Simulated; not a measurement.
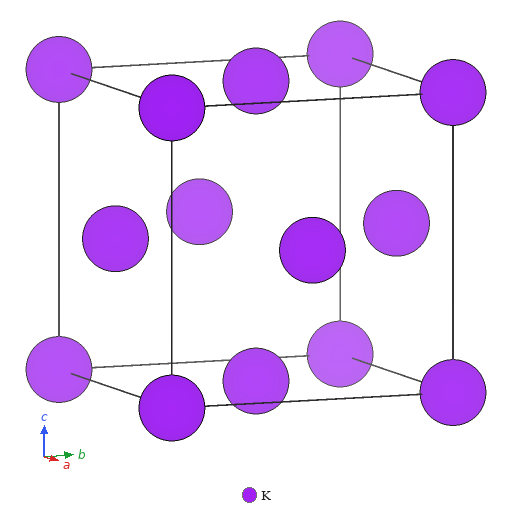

System: K, space group Fm-3m (No. 225). The picture shows the conventional cell.

Structure:
```cif
data_structure
_symmetry_space_group_name_H-M 'P 1'
_symmetry_Int_Tables_number 1
_cell_length_a 4.7968
_cell_length_b 4.7968
_cell_length_c 4.7968
_cell_angle_alpha 60.000
_cell_angle_beta 60.000
_cell_angle_gamma 60.000
_cell_volume 78.05
loop_
_atom_site_label
_atom_site_type_symbol
_atom_site_fract_x
_atom_site_fract_y
_atom_site_fract_z
_atom_site_occupancy
K1 K 0.00000 0.00000 0.00000 1
```

Calculation: plane-wave DFT, no spin polarisation; energies at scaled volumes of the given cell, shape and fractions fixed, counted from the fit's minimum, third-order Birch-Murnaghan fit. Level: PBE.

```tsv
setting	value
k mesh	7×7×7
occupations	Fermi–Dirac
smearing width	0.05 eV
potentials	built-in PAW
wave cutoff	420 eV
density cutoff	1680 eV
```

Describe the result: the energy and pressure against volume. The volume takes the values 73.36, 74.92, 76.48, 78.05, 79.61, 81.17, 82.73 Å³/atom.

A third-order Birch–Murnaghan fit gives V0 = 73.62 Å³/atom, B0 = 3.6 GPa and B′ = 3.8. The energy rises from 0.01 meV/atom at volume 73.36 Å³/atom to 10.47 meV/atom at 82.73 Å³/atom. The pressure falls from 0.01 GPa at volume 73.36 Å³/atom to −0.34 GPa at 82.73 Å³/atom, and changes sign near 73.6 Å³/atom.

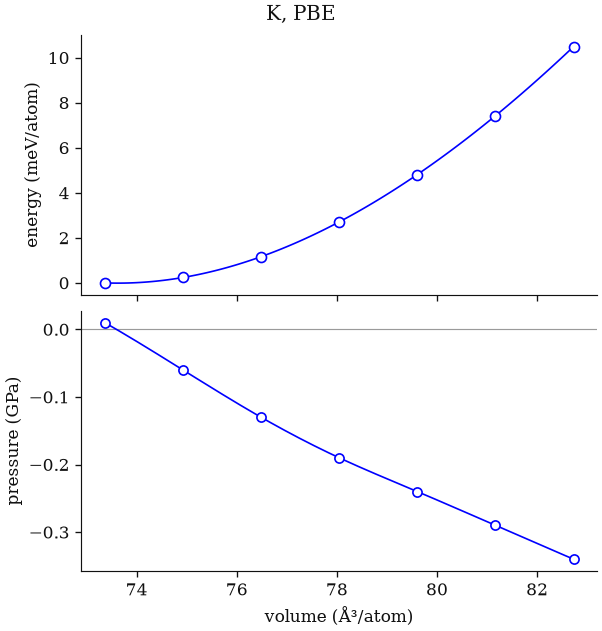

Note: the fit and the printed pressures may not fully agree, or the minimum may lie near the end of the range.

Run time: the PBE equation of state behind this took 4.9 s on 2 threads of Arm Neoverse V1. The host was shared, and the program was a development build.
